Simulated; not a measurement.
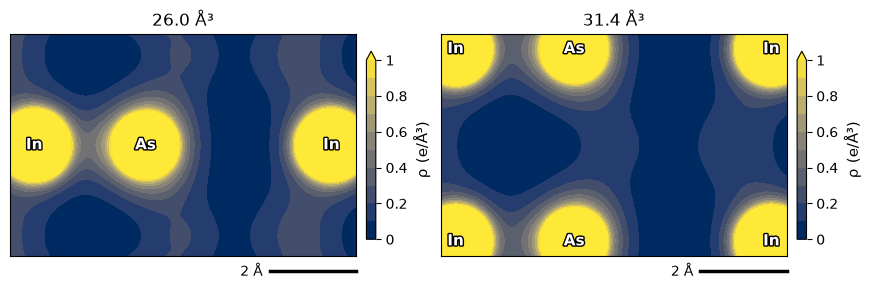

InAs. The valence electron density of cells scaled evenly to different volumes (given per atom above each panel), on the (11̄0) plane of each (indices in the axes of the cell below), at one length scale and on one colour scale.

A structure from a database of computed crystals, not necessarily the ambient phase.

Level of theory: DFT PBE, scalar-relativistic, plane waves, PAW.

Core electrons are frozen (PAW), and the valence fields are smoothed inside the atomic spheres.

The largest cell:

```xyz
4
Lattice="4.4518 0.0000 0.0000 -2.2259 3.8554 0.0000 0.0000 0.0000 7.3101" Properties=species:S:1:pos:R:3 pbc="T T T"
In    2.2259    1.2851    3.6572
In    0.0000    2.5703    0.0021
As    2.2259    1.2851    6.3979
As    0.0000    2.5703    2.7428
```

| volume (Å³/atom) | In–As contact in the plane (Å) | ρ at its midpoint (e/Å³) | pressure (GPa) | 
| --- | --- | --- | --- |
| 26.04 | 2.572 | 0.448 | 8.4 | 
| 29.59 | 2.686 | ? | ? | 
| 31.37 | 2.741 | 0.347 | −2.4 | 

Question: Estimate the missing row, and compare with the calculation.

Answer: Over the known rows ln ρ falls by 1.51 per Å of In–As distance (the line through the two), which gives 0.377 e/Å³ at 2.686 Å; the calculation gives 0.377 e/Å³. For the pressure, a straight line in volume between the neighbouring rows gives 1.2 GPa; the calculation gives 0.0, lower because pressure rises ever faster on compression.

Wall times with 4 atoms in the input: PBE fixed-volume relaxation (2 runs), 31 to 77 s each; PBE cell relaxation, 85 s. They ran on one thread of Intel Xeon Platinum 8488C (Sapphire Rapids). Launch command: `dft run input.yaml --threads 1 --pin off --max-ram 2560MiB --backend cpu --events-out ev --progress --plain --runs-dir out`. The times give a sense of scale, and aren't a controlled comparison. The hosts were shared, so the times are rough. The program was a development build.
